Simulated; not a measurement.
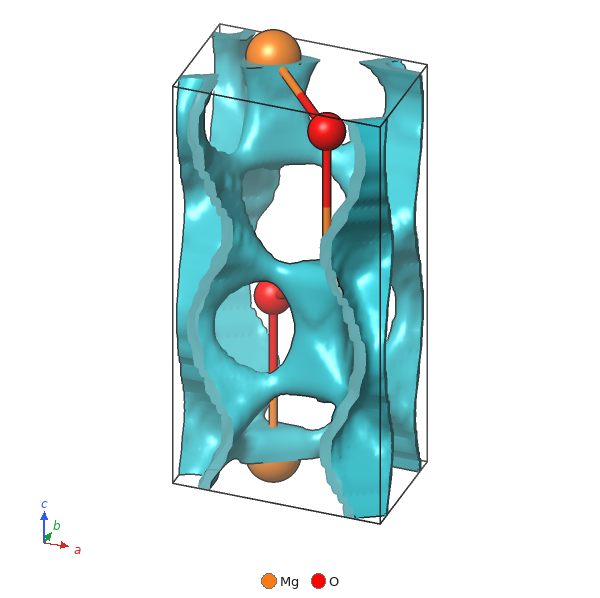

Bond-valence mismatch map for Mg2+ in MgO in space group P6_3mc: the teal surface encloses the points where |V − 2| < 0.1 v.u. (1×1×1 cells, view slightly off an axis). Pale faces close the region where the drawn box cuts it.

At each point the valence sum V of a Mg2+ ion is computed from the anions within 5 Å (s = exp((R0 − d)/b), R0 fitted to published crystal structures with b = 0.37 Å; R0: Mg2+–O 1.677 Å). The other Mg2+ ions are ignored. This is an empirical screen for pathways, not an energy calculation.

Origin of the cell: the input geometry of an electronic-structure calculation (not necessarily at equilibrium).

```
Mg O
1.0
     3.30779    0.00000    0.00000
    -1.65389    2.86463    0.00000
     0.00000    0.00000    4.98288
Mg O
2 2
Direct
  0.33333 0.66667 0.00216
  0.66667 0.33333 0.50216
  0.33333 0.66667 0.40244
  0.66667 0.33333 0.90244
```

Q: How are the low-mismatch regions connected (counting the regions that come within 0.6 Å of a Mg site)?

A: The regions form a three-dimensional network.

Q: At which mismatch do paths open?

A: Already below about 0.06 v.u. the regions form a three-dimensional network. These are grid estimates, good to about 0.1 v.u.

Q: What is the valence sum at the Mg sites themselves?

A: 1.83 v.u., against the formal 2.

The LDA single point behind this (4 atoms in its input) took 14 s on one thread (processor not recorded). The command was `dft run input.yaml --threads 1 --pin off --max-ram 1228MiB --backend cpu --events-out ev --progress --plain --runs-dir out`. The program was a development build.
